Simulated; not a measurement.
Single-point calculation, with input and output: TiC

- system: TiC (Fm-3m, 2 atoms in the cell)
- method: DFT HSE06, scalar-relativistic, plane waves, PAW, no spin polarisation (unnamed code)

The structure derives from an entry of the Crystallography Open Database. Figures and captions count atoms from 1; the log counts them from 0 in places.

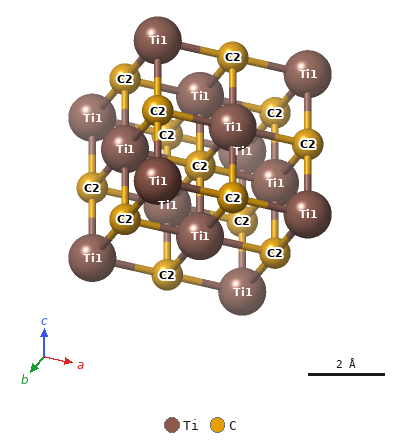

Fig. 1: The structure (ball-and-stick view of the cell 4 times as large as that of the calculation, set on its symmetry axes, seen at an oblique angle; atoms are numbered from 1 in the order of the input).

Key numbers

| quantity | value |
| --- | --- |
| outcome | converged |
| space group (tolerance 0.01 Å) | Fm-3m (225) |
| electrons treated | 16 |
| free energy | −2751.9126 eV |
| Fermi energy | 14.756 eV |
| gap on the k-point mesh | none (metallic) |
| pressure | −5.08 GPa |
| largest force (length of the vector) | under 0.001 eV/Å |
| hardware | 2 threads of Arm Neoverse V1, 24 GiB of memory available, shared host |
| wall time | 4.4 min (CPU time 8.3 min) |
| peak memory | 2.2 GiB |

Notes

Warnings of the run: the exchange loop's threshold is looser than advised for the stress; the SCF threshold is looser than advised for the printed stress. The cell is under a tension of 5.1 GPa at this level, so it is not at its volume of zero pressure.

Input
```yaml
crystal:
  lattice:
    - [0.0, 2.1664107362, 2.1664107362]
    - [2.1664107362, 0.0, 2.1664107362]
    - [2.1664107362, 2.1664107362, 0.0]
  atoms:
    - { symbol: Ti, position: [0.0, 0.0, 0.0] }
    - { symbol: C, position: [0.5, 0.5, 0.5] }
basis:
  ecutwfc: 420
kpoints:
  mp_grid: { grid: [10, 10, 10] }
  band_path:
    path:
      - [[0.0, 0.0, 0.0], [0.5, 0.0, 0.5], [0.625, 0.25, 0.625]]
      - [[0.375, 0.375, 0.75], [0.0, 0.0, 0.0], [0.5, 0.5, 0.5], [0.5, 0.25, 0.75], [0.5, 0.0, 0.5]]
    npoints: 4
hamiltonian:
  xc: hse06
scf:
  occupations: { method: gaussian, width: 0.1 }
output:
  forces: true
  stress: true
  eigenvalues: true
  populations: true
  dos: { projected: true, de: 0.02 }
  bader: false
  write_density: true
  write_potential: true
  elf: true
  volumetric_format: npy
```

Command:
```bash
dft run input.yaml --threads 2 --pin off --max-ram 5120MiB --backend cpu --events-out ev --progress --plain --runs-dir out
```

Output
```
Warning: output.stress: scf.convergence.dr2_threshold = 1e-7 eV (the SCF's general default) is looser than the 2e-10 eV advised for a printed stress (1e-10 eV for each atom of the cell: 2). What an SCF threshold leaves in a stress goes as its square root, and in the free energy as the threshold itself, and one threshold admits the most on a small cell: of the crystals measured, under no hybrid functional and no lock of the moments, on runs that ended without the residual-converged pass, on stresses that held no estimate of that error, the worst erred by over 100 MPa in a component at 1e-7 eV an atom and by under 5 at 1e-10. Set scf.convergence.dr2_threshold to 2e-10 eV or tighter. The threshold is an SCF's pass mark: one that does not reach it within its budget of iterations ends unconverged, or closes short of it on a stop that the run arms, and scf.convergence.dr2_threshold's page says what that costs each kind of run
Warning: output.stress: scf.exx.energy_threshold = 1e-6 eV is looser than the 2e-8 eV advised for a stress under a hybrid functional (1e-8 eV for each atom of the cell: 2). Every SCF of the exchange loop can meet its threshold on dr2 while the loop round them stops early: no threshold on dr2 bounds what that leaves in the stress. Set scf.exx.energy_threshold to 2e-8 eV or tighter. The threshold is the loop's pass mark: a loop that does not reach it within its budget of cycles ends unconverged, and scf.exx.energy_threshold's page has the law
Engine: dft, aarch64-unknown-linux-gnu
Pseudopotentials: kind: paw
Pseudopotential: Ti, paw, valence charge 12, recommended cutoff 420 eV (normal), Ti.paw
Pseudopotential: C, paw, valence charge 4, recommended cutoff 420 eV (normal), C.paw
Functional definition: HSE06
  parameter a = 0.25
  parameter omega = 0.11/bohr
  exchange = pbe_x - a*pbe_x_sr(omega) + a*exact_x_sr(omega)
  correlation = pbe_c
Crystal: 2 atoms, lattice volume = 20.335 Å³
Basis set: ecut = 420 eV, 411 PW (Γ), exchange–correlation on 48×48×48 points (8 copies of the dense FFT grid, shifted against one another)
Bands: 12, of which v1, the nominal top of the filled ones, is band 8 counted from 1 (7 counted from 0)
Symmetry: 48 space group operations
Space group: Fm-3m (ITA 225), of the structure as read, at distance tolerance 2.7e-5 Å
k-points: 47 of 1000
Non-local potential: Ti, projectors of the file, l = 0: 3, l = 1: 2, l = 2: 3, l = 3: 1
Non-local potential: C, projectors of the file, l = 0: 2, l = 1: 2, l = 2: 1
PAW form: soft (Blöchl's): semilocal exchange-correlation on the pseudo side does not see the compensation charge
PAW frozen core: Ti, regenerated for the run's functional, and the local potential with it (the file was generated under x = pbe(κ = 0.804, μ = 0.2195149727645171), c = pbe(β = 0.06672455060314922))
PAW frozen core: C, regenerated for the run's functional, and the local potential with it (the file was generated under x = pbe(κ = 0.804, μ = 0.2195149727645171), c = pbe(β = 0.06672455060314922))
PAW one-centre angular grid: Ti, 590 points (default); XC on 64 Gauss nodes
PAW one-centre angular grid: C, 110 points (default); XC on 64 Gauss nodes
Initial density: superposition of atomic densities (neutral atoms: chi_scale 0, normalization atom), corrected by the library's trained network
Initial wavefunctions: pseudopotential atomic-orbital guess
Functional: x = pbe(κ = 0.804, μ = 0.2195149727645171), c = pbe(β = 0.06672455060314922), warm-up for x = pbe(κ = 0.804, μ = 0.2195149727645171) + 0.25 (exact − pbe) at short range (hse, ω = 0.20786987370883472 Å⁻¹), c = pbe(β = 0.06672455060314922); HSE06 as pw.x's `hse` composes it (authors' and Libxc's form: `xc: wpbeh`)
SCF iter   1: F=—  HF=-2752.273946 eV  |F-HF|=—  |Δ(HF+E_count)|=         —  Δρ=3.38e-3  dr2=1.33e-3  ethr=1.77e-3  ⟨swp⟩=4.6  Hψ=2129  notcnv=0
preconditioner: auto → none  [metal: Δε(μ)=0.107 eV  Ē_g=7.856 eV  σ=0.100 eV  W_gap=0.49  n_scr=8 (ndim 8)  ℏωp=23.3 eV  f_vac=0.000  D(μ)=0.29/eV (n_scr^D=0)  sad-step TF]
SCF iter   2: F=—  HF=-2752.274232 eV  |F-HF|=—  |Δ(HF+E_count)|=   2.86e-4  Δρ=2.18e-3  dr2=6.75e-4  ethr=8.28e-6  ⟨swp⟩=3.1  Hψ=1179  notcnv=0
iter 3 solved again at ethr=2.13e-8 eV; its pass at ethr=4.22e-6 eV (dr2=3.41e-6 eV) is discarded
SCF iter   3: F=—  HF=-2752.274186 eV  |F-HF|=—  |Δ(HF+E_count)|=   4.59e-5  Δρ=2.72e-4  dr2=6.02e-6  ethr=2.13e-8  ⟨swp⟩=4.5  Hψ=2447  notcnv=0
eigensolver tolerance schedule calibrated: the retry pair's looser diagonalisation under-reported the residual by θ = 0.43 (0.19/decade); ethr = c·dr2/N_el runs at the constant in force after the calibration composes with the one it found (an armed cap, an earlier calibration), c = 2.8e-2
SCF iter   4: F=—  HF=-2752.274187 eV  |F-HF|=—  |Δ(HF+E_count)|=   1.56e-6  Δρ=2.80e-5  dr2=1.09e-7  ethr=1.06e-8  ⟨swp⟩=4.1  Hψ=1359  notcnv=0
SCF iter   5: F=—  HF=-2752.274187 eV  |F-HF|=—  |Δ(HF+E_count)|=   4.78e-8  Δρ=5.45e-6  dr2=4.67e-9  ethr=1.91e-10  ⟨swp⟩=3.9  Hψ=1367  notcnv=0
SCF iter   6: F=-2752.274187 eV  HF=-2752.274187 eV  |F-HF|=1.31e-10  |Δ(HF+E_count)|=  2.45e-10  Δρ=1.04e-6  dr2=1.78e-10  ethr=8.22e-12  ⟨swp⟩=4.5  Hψ=1446  notcnv=0
SCF 1 converged in 6 iterations: F = -2752.274187 eV  dr2 = 1.78e-10
  greatest PAW one-centre occupation: 0.999 electrons in one spin orbital (limit 2), on the Ti atom at site 0 (counted from 0), in its partial waves of l = 0
Initial density: handed on by an earlier stage of this run
Initial wavefunctions: those handed on with the density
Functional: x = pbe(κ = 0.804, μ = 0.2195149727645171) + 0.25 (exact − pbe) at short range (hse, ω = 0.20786987370883472 Å⁻¹), c = pbe(β = 0.06672455060314922); HSE06 as pw.x's `hse` composes it (authors' and Libxc's form: `xc: wpbeh`)
Exchange kernel: α = 0.2500, screened, ω = 0.2079 Å⁻¹, Wigner–Seitz truncation, v(0) = 1046.9289 eV·Å³, q-mesh 10×10×10, nearest image of the exchange supercell L = 30.64 Å, pair-density grid 12×12×12, without the augmentation charges, whose exchange is taken in its separable form by FFT convolution over the k-point mesh (sized by the pseudopotential files, 18×18×18 at the most), smooth part of the exact exchange by density-matrix convolution
Frozen-core exchange: fock
iter 1 solved again at ethr=3.47e-4 eV; its pass at ethr=1.00e-1 eV (dr2=1.97e-1 eV) is discarded
SCF iter   1: F=—  HF=-2751.969347 eV  |F-HF|=—  |Δ(HF+E_count)|=         —  Δρ=3.17e-2  dr2=2.76e-1  ethr=3.47e-4  ⟨swp⟩=4.3  Hψ=2865  notcnv=0
preconditioner: auto → none  [insulator: Δε(μ)=0.196 eV  Ē_g=9.892 eV  σ=0.100 eV  W_gap=0.83  n_scr=8 (ndim 8)  ℏωp=23.3 eV  f_vac=0.000  D(μ)=0.12/eV (n_scr^D=0)]
SCF iter   2: F=—  HF=-2751.948021 eV  |F-HF|=—  |Δ(HF+E_count)|=   2.13e-2  Δρ=2.98e-2  dr2=2.36e-1  ethr=3.47e-4  ⟨swp⟩=4.7  Hψ=1934  notcnv=0
SCF iter   3: F=—  HF=-2751.899597 eV  |F-HF|=—  |Δ(HF+E_count)|=   4.84e-2  Δρ=4.13e-3  dr2=5.01e-3  ethr=3.47e-4  ⟨swp⟩=4.0  Hψ=1581  notcnv=0
SCF iter   4: F=—  HF=-2751.913631 eV  |F-HF|=—  |Δ(HF+E_count)|=   1.40e-2  Δρ=3.66e-3  dr2=3.73e-3  ethr=4.11e-6  ⟨swp⟩=4.5  Hψ=1461  notcnv=0
SCF iter   5: F=—  HF=-2751.912775 eV  |F-HF|=—  |Δ(HF+E_count)|=   8.56e-4  Δρ=7.12e-4  dr2=9.45e-5  ethr=4.11e-6  ⟨swp⟩=4.1  Hψ=1324  notcnv=0
SCF iter   6: F=—  HF=-2751.913088 eV  |F-HF|=—  |Δ(HF+E_count)|=   3.12e-4  Δρ=4.02e-4  dr2=3.93e-5  ethr=6.15e-8  ⟨swp⟩=4.0  Hψ=1706  notcnv=0
SCF iter   7: F=-2751.913079 eV  HF=-2751.913080 eV  |F-HF|=1.66e-7  |Δ(HF+E_count)|=   8.10e-6  Δρ=4.08e-5  dr2=5.28e-6  ethr=6.02e-8  ⟨swp⟩=3.1  Hψ=1130  notcnv=0
SCF 2 stopped early in 7 iterations: F = -2751.913079 eV  dr2 = 5.28e-6
hybrid outer 1: dexx = +1.641e-2 eV, tail = 4.35e-5 eV
Exchange kernel: α = 0.2500, screened, ω = 0.2079 Å⁻¹, Wigner–Seitz truncation, v(0) = 1046.9289 eV·Å³, q-mesh 10×10×10, nearest image of the exchange supercell L = 30.64 Å, pair-density grid 12×12×12, without the augmentation charges, whose exchange is taken in its separable form by FFT convolution over the k-point mesh (sized by the pseudopotential files, 18×18×18 at the most), smooth part of the exact exchange by density-matrix convolution
Frozen-core exchange: fock
SCF iter   1: F=—  HF=-2751.912577 eV  |F-HF|=—  |Δ(HF+E_count)|=         —  Δρ=8.15e-5  dr2=6.84e-7  ethr=1.36e-6  ⟨swp⟩=3.8  Hψ=1449  notcnv=0
preconditioner: auto → none  [insulator: Δε(μ)=0.115 eV  Ē_g=9.568 eV  σ=0.100 eV  W_gap=0.55  n_scr=8 (ndim 8)  ℏωp=23.3 eV  f_vac=0.000  D(μ)=0.16/eV (n_scr^D=0)]
SCF iter   2: F=—  HF=-2751.912578 eV  |F-HF|=—  |Δ(HF+E_count)|=   1.14e-6  Δρ=4.29e-5  dr2=3.18e-7  ethr=8.40e-10  ⟨swp⟩=4.5  Hψ=1767  notcnv=0
SCF iter   3: F=—  HF=-2751.912578 eV  |F-HF|=—  |Δ(HF+E_count)|=   4.04e-8  Δρ=1.45e-5  dr2=2.06e-8  ethr=4.87e-10  ⟨swp⟩=3.7  Hψ=1153  notcnv=0
SCF iter   4: F=—  HF=-2751.912578 eV  |F-HF|=—  |Δ(HF+E_count)|=   8.86e-8  Δρ=8.50e-6  dr2=1.74e-8  ethr=1.95e-11  ⟨swp⟩=4.9  Hψ=1770  notcnv=0
SCF iter   5: F=-2751.912578 eV  HF=-2751.912578 eV  |F-HF|=0.00e0  |Δ(HF+E_count)|=   3.93e-9  Δρ=2.93e-7  dr2=4.43e-10  ethr=1.95e-11  ⟨swp⟩=4.2  Hψ=1354  notcnv=0
SCF 3 converged in 5 iterations: F = -2751.912578 eV  dr2 = 4.43e-10
  Residual-converged pass: ⟨swp⟩=2.0  Hψ=889  notcnv=0  max |occ|·‖R‖ = 2.2e-6 eV (tolerance 2.4e-6 eV)  dr2=4.44e-10  dr2_onsite=1.43e-12  max |Δocc| = 2.9e-12
```

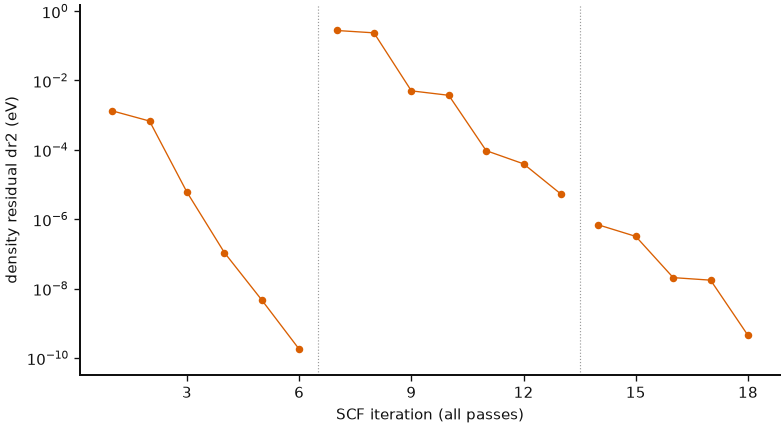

Fig. 2: Convergence of the self-consistent field: density residual dr2 against the SCF iteration. The run starts with a semilocal functional; after that each stretch between dotted lines is one SCF of the hybrid functional between two exact rebuilds of the exchange operator by the outer loop. Early passes are stopped at a loose threshold. The passes take 6, 7 and 5 iterations.

```
hybrid outer 2: dexx = +1.298e-6 eV, tail = 1.42e-8 eV, Δε = 2.70e-3 eV (about 5.41e-5 eV left of the loop's levels)
NSCF: frozen V_eff on 26 k-points
hybrid SCF converged: 2 outer / 12 inner (+6 warm-up), last move |dexx| = 1.30e-6 eV, tail = 1.42e-8 eV
Stability not checked: this state was not tested for a lower state beside it, because the functional holds exact exchange (a hybrid, or Hartree-Fock), whose exchange loop this test does not read (fock_operator; see scf.lower_state_search)
Free energy (F): -2751.912578 eV
Frozen-core exchange: fock
Harris-Foulkes:  -2751.912578 eV  (|F-HF|=0.00e0)
Internal energy: -2751.911805 eV  (E = F + TS)
E sigma→0 (E₀):  -2751.912192 eV
Entropy (-TS):   -0.000774 eV (-0.387 meV/atom)
Fermi energy:    14.756209 eV
--- Per-component energies (eV) ---
  E_band       = -147.401059
  E_kinetic    = 361.837234
  E_local      = -766.804199  (includes V_loc(G=0)·N_el)
  E_nonlocal   = 28.503104
  E_hartree    = 309.018193
  E_xc         = -119.448933
  E_vxc        = -147.694664  (∫ρ·V_xc dr)
  E_exx        = -48.498681  (= α·E_x^exact, valence–valence)
  E_paw        = -1123.510554  (= ΣΔE_a)
  E_vpaw       = -144.281674  (= ΣTr[D̂ρ^β])
  E_aug_tail   = 0.000149  (compensation charges beyond the density's cutoff)
  E_ewald      = -1392.818961
  E_core_change = -0.189156  (= ΣΔE_core)
  E_smearing   = -0.000774  (= −TS)
  E_closure    = 0.000000  (closes the sum)
  Σ components = -2751.912578   (vs F -2751.912578, Δ=-4.55e-13)
--- Forces (eV/Å), atoms counted from 1 ---
  atom   1  Ti    -0.00000000    -0.00000000    -0.00000000
  atom   2  C      0.00000000     0.00000000    -0.00000000
  max |Σ_I F_I| component: 2.30e-30 eV/Å
--- Stress (GPa, compression-positive) ---
       -5.078138      -0.000000      -0.000000
        0.000000      -5.078138       0.000000
       -0.000000      -0.000000      -5.078138
  P = ⅓ Tr σ = -5.0781 GPa (-50.781 kbar)
--- Band table (eV; the first three rows and the last of 47) ---
  k-point 0: bands = ["-46.7555", "-21.1418", "-21.1418", "-21.1418", "0.3863", "15.9234", "15.9234", "15.9234", "16.4657", "16.4657", "16.4657", "16.6652"]
  k-point 1: bands = ["-46.7480", "-21.1955", "-21.1463", "-21.1463", "0.6351", "14.4768", "14.6738", "14.6738", "16.2375", "16.2375", "17.3044", "18.5132"]
  k-point 2: bands = ["-46.7285", "-21.3346", "-21.1581", "-21.1581", "1.3429", "12.4427", "13.1644", "13.1644", "16.7916", "16.7916", "17.9527", "20.4916"]
  k-point 46: bands = ["-46.6502", "-21.5235", "-21.4302", "-21.3300", "3.5143", "10.5935", "11.1200", "11.5567", "17.5714", "18.7899", "19.2705", "20.2079"]
--- Löwdin populations: 2 sites ---
  site symbol       q [e]
     0     Ti     11.0422
     1      C      4.8926
  spilling = 0.004072 (of n_electrons = 16.000000)
```

File populations.tsv
```
# site	symbol	l	j	q
# orbitals = lowdin
# n_electrons = 16.000000
# spilling = 0.004072
0	Ti	0_3S	-	1.874744
0	Ti	0_4S	-	0.516849
0	Ti	1_3P	-	5.985025
0	Ti	2_3D	-	2.665586
1	C	0_2S	-	1.383339
1	C	1_2P	-	3.509296
```

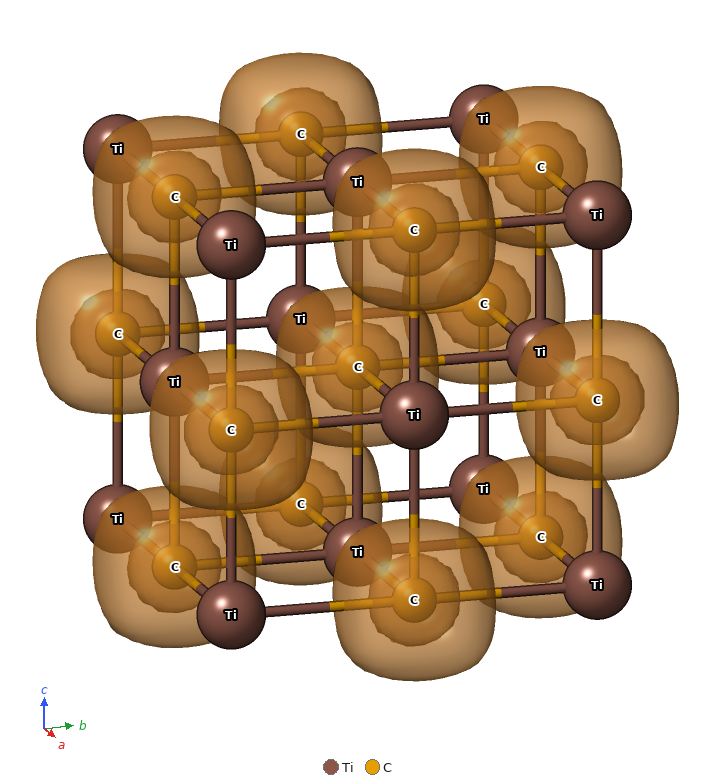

Fig. 3: Isosurface of the electron localisation function at 0.7 (orange), seen slightly off an axis. Only the valence region is drawn (cores and ρ < 0.01 e/Å³ removed). Sticks mark near contacts. The outline is the cell set on symmetry axes. Profiles from the grid: Ti–C (2.17 Å): the ELF is about 0.30 at the midpoint; a polar contact without a shared pair, in a metal. The fields are those of the smooth PAW valence density.

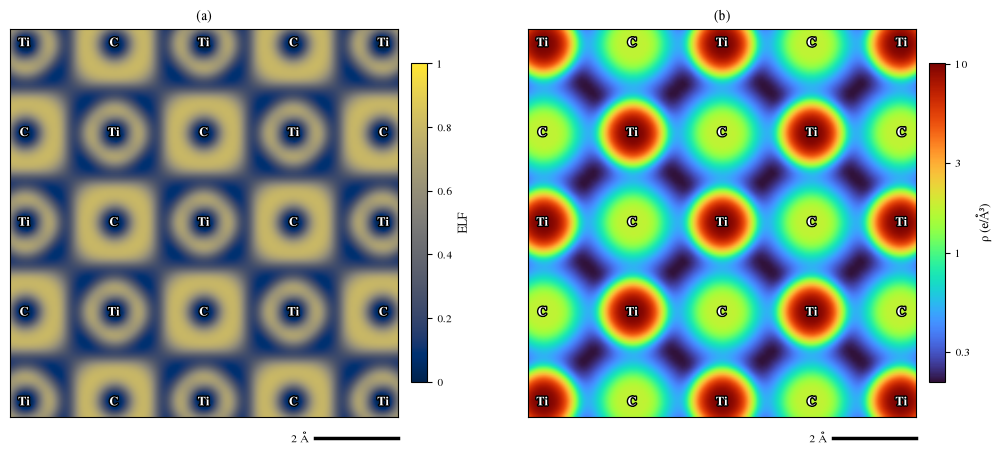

Fig. 4: (a) ELF; (b) valence electron density on the (001) plane of the conventional cell. The plane passes through Ti and C nuclei. Ti–C (2.17 Å): the density is about 0.52 e/Å³ at the midpoint; the ELF is about 0.30 at the midpoint; a polar contact without a shared pair, in a metal. Away from the nuclei the density in this plane falls to 0.21 e/Å³ at its lowest. The strong features right at Ti lie inside the PAW spheres (semicore, d or f shells) and say nothing about bonding.

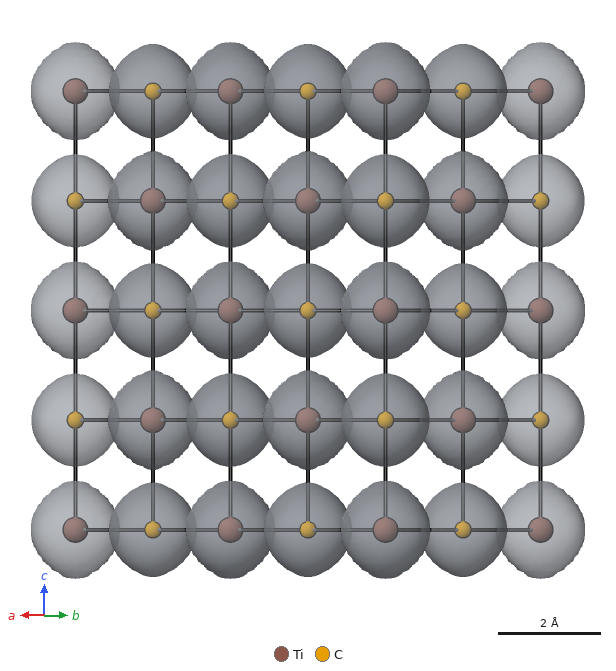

Fig. 5: Isosurface of the valence charge density (pseudo) at 0.6 e/Å³ (grey), seen along [110]. Sticks mark near contacts. The outline is the cell set on symmetry axes. At this value the density breaks into separate islands; it holds about 70 % of the electrons treated as valence (semicore included). It is pinched off along the Ti–C (2.17 Å) contacts. On the grid the lowest density along these lines, outside the cores, is 0.52 e/Å³ (Ti–C, 2.17 Å).
